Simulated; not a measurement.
# Mending a single-point calculation on GaAs

System: GaAs (2 atoms in the cell, total charge −4).
Method of run A: DFT, PBE, plane waves, PAW, no spin polarisation.

The structure derives from an entry of the Crystallography Open Database. Some settings of this run were made unusual or wrong on purpose. Text and figures count atoms from 1; the logs count them from 0 in places.

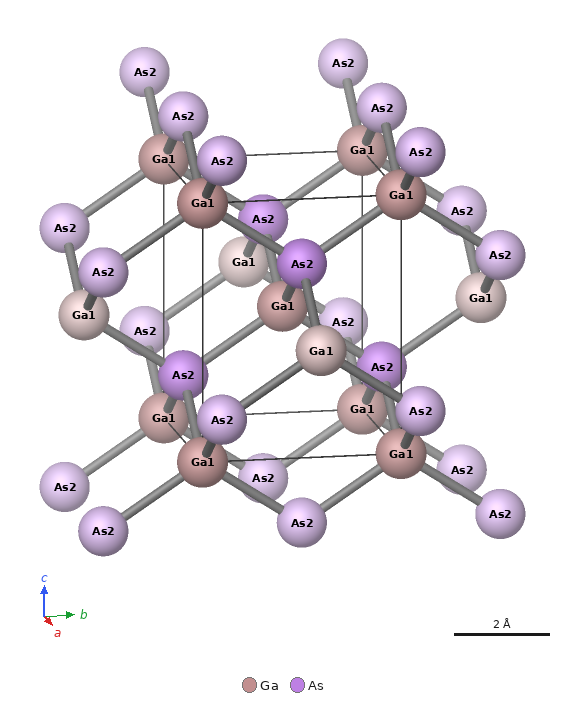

**Figure 1.** The structure (ball-and-stick view of the cell 2 times as large as that of the calculation, set on its symmetry axes, seen slightly off an axis; neighbours outside the cell are drawn fainter; atoms are numbered from 1 in the order of the input). Near neighbours in the crystal (not all of them lie inside the picture): Ga has 4 As at 2.55 Å; As has 4 Ga at 2.55 Å.

## The input, run A
```yaml
crystal:
  lattice:
    - [0.0, 3.0163268808, 2.8008749607]
    - [3.0163268808, 0.0, 2.8008749607]
    - [3.0163268808, 3.0163268808, 0.0]
  atoms:
    - { symbol: Ga, position: [0.0, 0.0, 0.0] }
    - { symbol: As, position: [0.75, 0.75, 0.75] }
basis:
  ecutwfc: 420
kpoints:
  mp_grid: { grid: [10, 10, 10] }
hamiltonian:
  xc: pbe
scf:
  occupations: { method: gaussian, width: 0.03 }
  max_iter: 50
output:
  forces: true
  eigenvalues: true
  stress: true
total_charge: -4
```

Command:
```bash
dft run input.yaml --threads 2 --pin off --max-ram 5120MiB --backend cpu --events-out ev --progress --plain --runs-dir out
```

Hardware: 2 threads of Intel Xeon @ 2.50GHz (Skylake/Cascade Lake), 189 GiB of memory available, shared host.

## Output, shortened to warnings, some set-up lines, iterations and results (run A)
```
Basis set: ecut = 420 eV, 977 PW (Γ), exchange–correlation on 60×60×60 points (8 copies of the dense FFT grid, shifted against one another)
Symmetry: 8 space group operations
k-points: 102 of 1000 (time reversal used)
Initial density: superposition of atomic densities (neutral atoms scaled as one to the charged cell's electrons: chi_scale 0, normalization atom), corrected by the library's trained network
[...]
SCF iter   1: F=—  HF=-8711.247164 eV  |F-HF|=—  |Δ(HF+E_count)|=         —  Δρ=1.77e0  dr2=1.07e3  ethr=1.77e-3  ⟨swp⟩=6.4  Hψ=21725  notcnv=0  defer=7
SCF iter   2: F=—  HF=-8706.575563 eV  |F-HF|=—  |Δ(HF+E_count)|=    4.67e0  Δρ=7.15e-1  dr2=1.44e2  ethr=1.77e-3  ⟨swp⟩=5.4  Hψ=12480  notcnv=0  defer=280
SCF iter   3: F=—  HF=-8614.839234 eV  |F-HF|=—  |Δ(HF+E_count)|=    9.17e1  Δρ=4.11e-1  dr2=4.27e1  ethr=1.77e-3  ⟨swp⟩=5.9  Hψ=10283  notcnv=0  defer=252
SCF iter   4: F=—  HF=-8606.929850 eV  |F-HF|=—  |Δ(HF+E_count)|=    7.91e0  Δρ=2.38e-1  dr2=1.47e1  ethr=1.77e-3  ⟨swp⟩=4.3  Hψ=8152  notcnv=0  defer=246
SCF iter   5: F=—  HF=-8605.619838 eV  |F-HF|=—  |Δ(HF+E_count)|=    1.31e0  Δρ=1.34e-1  dr2=5.84e0  ethr=1.77e-3  ⟨swp⟩=3.5  Hψ=5899  notcnv=0  defer=246
SCF iter   6: F=—  HF=-8603.786487 eV  |F-HF|=—  |Δ(HF+E_count)|=    1.83e0  Δρ=4.47e-2  dr2=7.18e-1  ethr=1.77e-3  ⟨swp⟩=4.1  Hψ=5261  notcnv=0  defer=246
SCF iter   7: F=—  HF=-8603.648075 eV  |F-HF|=—  |Δ(HF+E_count)|=   1.38e-1  Δρ=1.78e-2  dr2=1.09e-1  ethr=1.77e-3  ⟨swp⟩=3.0  Hψ=3861  notcnv=0  defer=244
SCF iter   8: F=—  HF=-8603.611169 eV  |F-HF|=—  |Δ(HF+E_count)|=   3.69e-2  Δρ=5.32e-3  dr2=9.15e-3  ethr=3.40e-4  ⟨swp⟩=2.9  Hψ=4244  notcnv=0  defer=244
SCF iter   9: F=—  HF=-8603.608443 eV  |F-HF|=—  |Δ(HF+E_count)|=   2.73e-3  Δρ=7.47e-4  dr2=2.07e-4  ethr=2.86e-5  ⟨swp⟩=2.5  Hψ=4042  notcnv=0  defer=244
SCF iter  10: F=—  HF=-8603.608377 eV  |F-HF|=—  |Δ(HF+E_count)|=   6.59e-5  Δρ=1.59e-5  dr2=1.62e-7  ethr=6.47e-7  ⟨swp⟩=2.0  Hψ=3364  notcnv=0  defer=244
SCF iter  11: F=—  HF=-8603.608379 eV  |F-HF|=—  |Δ(HF+E_count)|=   2.03e-6  Δρ=3.12e-6  dr2=5.00e-9  ethr=3.13e-10  ⟨swp⟩=10.7  Hψ=15401  notcnv=0
SCF iter  12: F=-8603.608379 eV  HF=-8603.608379 eV  |F-HF|=1.82e-11  |Δ(HF+E_count)|=  8.84e-10  Δρ=4.23e-7  dr2=6.40e-11  ethr=1.56e-11  ⟨swp⟩=2.0  Hψ=6474  notcnv=0
SCF 1 converged in 12 iterations: F = -8603.608379 eV  dr2 = 6.40e-11
SCF converged after 12 iterations
Free energy (F): -8603.608379 eV
Harris-Foulkes:  -8603.608379 eV  (|F-HF|=1.82e-11)
Internal energy: -8603.608170 eV  (E = F + TS)
E sigma→0 (E₀):  -8603.608274 eV
Entropy (-TS):   -0.000209 eV (-0.105 meV/atom)
Fermi energy:    10.063125 eV
--- Per-component energies (eV) ---
  E_band       = -314.624395
  E_kinetic    = 268.951927
  E_local      = -4066.993831  (includes V_loc(G=0)·N_el)
  E_nonlocal   = -248.733733
  E_hartree    = 2040.709685
  E_xc         = -189.886904
  E_vxc        = -190.809362  (∫ρ·V_xc dr)
  E_paw        = -3813.048300  (= ΣΔE_a)
  E_vpaw       = -158.458903  (= ΣTr[D̂ρ^β])
  E_aug_tail   = -0.000092  (compensation charges beyond the density's cutoff)
  E_ewald      = -2594.606924
  E_smearing   = -0.000209  (= −TS)
  E_closure    = 0.000000  (closes the sum)
  E_deformation_potential = -50.164844  (in the stress; not in F)
  Σ components = -8603.608379   (vs F -8603.608379, Δ=0.00e0)
--- Forces (eV/Å), atoms counted from 1 ---
  atom   1  Ga     0.00000000     0.00000000     0.00000000
  atom   2  As    -0.00000000     0.00000000     0.00000000
  max |Σ_I F_I| component: 2.91e-16 eV/Å
--- Stress (GPa, compression-positive) ---
        5.564185       0.000000       0.000000
        0.000000       5.564185       0.000000
        0.000000       0.000000       2.492620
  P = ⅓ Tr σ = 4.5403 GPa (45.403 kbar)
```

Diagnose this run and give a change of the input that cures it.

Answer. The input was spoiled on purpose: a charge that the system can't hold (`total_charge`). So large a charge makes the cell unphysical, and its energy depends on the uniform background. The run converged all the same; its numbers are those of the faulty input and shouldn't be used.

A run of the same system that converges differs from this input as follows (lines with − go, lines with + come):
```diff
-  max_iter: 50
-total_charge: -4
```

## Output, shortened to warnings, some set-up lines, iterations and results (run B)
```
Basis set: ecut = 420 eV, 977 PW (Γ), exchange–correlation on 60×60×60 points (8 copies of the dense FFT grid, shifted against one another)
Symmetry: 8 space group operations
k-points: 102 of 1000 (time reversal used)
Initial density: superposition of atomic densities (neutral atoms: chi_scale 0, normalization atom), corrected by the library's trained network
[...]
SCF iter   1: F=—  HF=-8639.787833 eV  |F-HF|=—  |Δ(HF+E_count)|=         —  Δρ=1.76e-3  dr2=2.91e-3  ethr=1.77e-3  ⟨swp⟩=6.0  Hψ=8862  notcnv=0
SCF iter   2: F=—  HF=-8639.786871 eV  |F-HF|=—  |Δ(HF+E_count)|=   9.62e-4  Δρ=7.89e-4  dr2=3.49e-4  ethr=1.04e-5  ⟨swp⟩=2.0  Hψ=3978  notcnv=0
SCF iter   3: F=—  HF=-8639.786823 eV  |F-HF|=—  |Δ(HF+E_count)|=   4.77e-5  Δρ=2.82e-4  dr2=5.07e-5  ethr=1.25e-6  ⟨swp⟩=2.0  Hψ=2754  notcnv=0
SCF iter   4: F=—  HF=-8639.786841 eV  |F-HF|=—  |Δ(HF+E_count)|=   1.83e-5  Δρ=1.05e-4  dr2=5.70e-6  ethr=1.81e-7  ⟨swp⟩=2.0  Hψ=2754  notcnv=0
SCF iter   5: F=—  HF=-8639.786849 eV  |F-HF|=—  |Δ(HF+E_count)|=   7.86e-6  Δρ=2.03e-5  dr2=1.48e-7  ethr=2.04e-8  ⟨swp⟩=3.0  Hψ=2754  notcnv=0
SCF iter   6: F=-8639.786849 eV  HF=-8639.786849 eV  |F-HF|=4.71e-9  |Δ(HF+E_count)|=   4.13e-7  Δρ=4.12e-6  dr2=9.48e-9  ethr=3.57e-10  ⟨swp⟩=5.1  Hψ=8377  notcnv=0
SCF 1 converged in 6 iterations: F = -8639.786849 eV  dr2 = 9.48e-9
SCF converged after 6 iterations
Free energy (F): -8639.786849 eV
Harris-Foulkes:  -8639.786849 eV  (|F-HF|=4.71e-9)
Internal energy: -8639.786849 eV  (E = F + TS)
E sigma→0 (E₀):  -8639.786849 eV
Fermi energy:    6.760768 eV
--- Per-component energies (eV) ---
  E_band       = -349.356412
  E_kinetic    = 216.389172
  E_local      = -4084.219528  (includes V_loc(G=0)·N_el)
  E_nonlocal   = -245.826486
  E_hartree    = 2039.873708
  E_xc         = -146.902442
  E_vxc        = -135.349479  (∫ρ·V_xc dr)
  E_paw        = -3824.494257  (= ΣΔE_a)
  E_vpaw       = -180.093508  (= ΣTr[D̂ρ^β])
  E_aug_tail   = -0.000093  (compensation charges beyond the density's cutoff)
  E_ewald      = -2594.606924
  E_smearing   = -0.000000  (= −TS)
  E_closure    = 0.000000  (closes the sum)
  Σ components = -8639.786849   (vs F -8639.786849, Δ=0.00e0)
--- Forces (eV/Å), atoms counted from 1 ---
  atom   1  Ga    -0.00000000     0.00000000     0.00000000
  atom   2  As     0.00000000     0.00000000     0.00000000
  max |Σ_I F_I| component: 1.14e-16 eV/Å
--- Stress (GPa, compression-positive) ---
       -4.903878       0.000000       0.000000
        0.000000      -4.903878       0.000000
        0.000000       0.000000      -1.323105
  P = ⅓ Tr σ = -3.7103 GPa (-37.103 kbar)
```

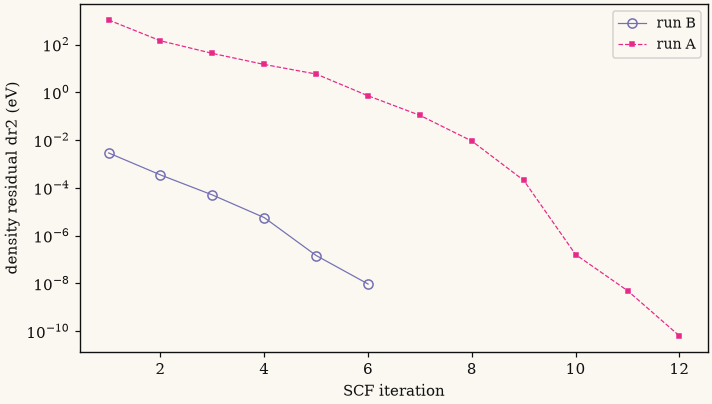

**Figure 2.** Convergence of the two runs: density residual dr2 against the SCF iteration. Run B takes 6 iterations in all, and run A takes 12.

## The two runs side by side

| quantity | run A | run B |
| --- | --- | --- |
| outcome | converged | converged |
| free energy per atom (eV) | −4301.8042 | −4319.8934 |
| gap on the mesh (eV) | 0.00 | 0.23 |
| pressure (GPa) | 4.54 | −3.71 |
| largest force (eV/Å) | 0.000 | 0.000 |
| SCF iterations | 12 | 6 |
| irreducible k-points | 102 | 102 |
| plane waves at Γ | 977 | 977 |
| wall time (shared host) | 20 s | 7.9 s |

The total energies belong to different systems, so their difference says nothing on which is more stable or more accurate. A gap of 0.23 eV opens on the mesh, where run A has none. The pressure goes from 4.54 to −3.71 GPa. A charged cell is computed with a uniform neutralising background, so its energy and pressure depend on the cell and aren't those of a real crystal. The SCF takes 6 iterations against 12. On the same kind of shared host run B took about 0.4 times as long.
